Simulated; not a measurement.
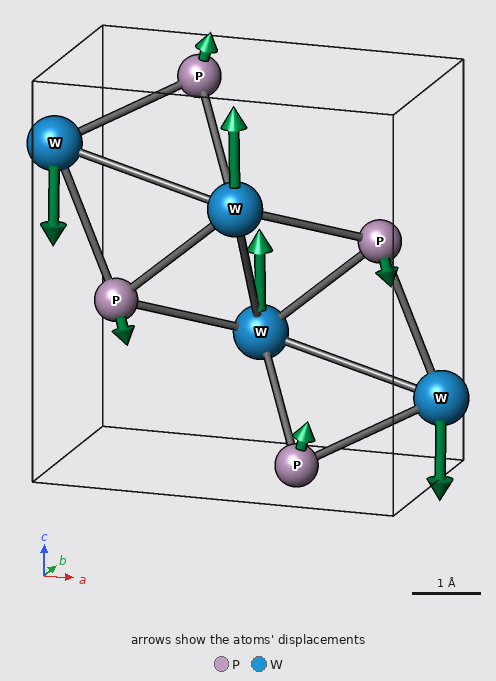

The lowest optical mode of crystalline PW, space group Pnma (No. 62), at the zone centre. The green arrows are the displacements of the atoms (eigenvector over the root of the mass), of arbitrary overall length and sign. Style: ball-and-stick. Shown: the cell of the calculation, slightly off an axis.

These are results of DFT LDA, scalar-relativistic, plane waves, PAW, not measurements. (plane-wave cutoff 420 eV; k-point mesh 6 × 12 × 6; occupations fermi dirac; smearing width 0.15 eV; no spin polarisation)

The frequencies depend somewhat on the k-mesh and the smearing.

> Is the structure stable against all modes at this point?

Yes: this softest mode has a real frequency, and so have all others here. That speaks for this wave vector alone: the rest of the zone isn't judged here. This is the B₃u mode at 15.7 meV, the lowest optical level, infrared-active by symmetry. The kinetic energy is shared as W 98 %, P 2 %. In this calculation the crystal has no gap, so free carriers would screen its infrared response.

Time and hardware: the LDA phonon run behind this needed 8.9 min (wall time) on 2 threads of Intel Xeon at 2.5 GHz (Skylake/Cascade Lake), with a peak memory of 2.4 GiB. The host was shared with other jobs. The program was a development build.
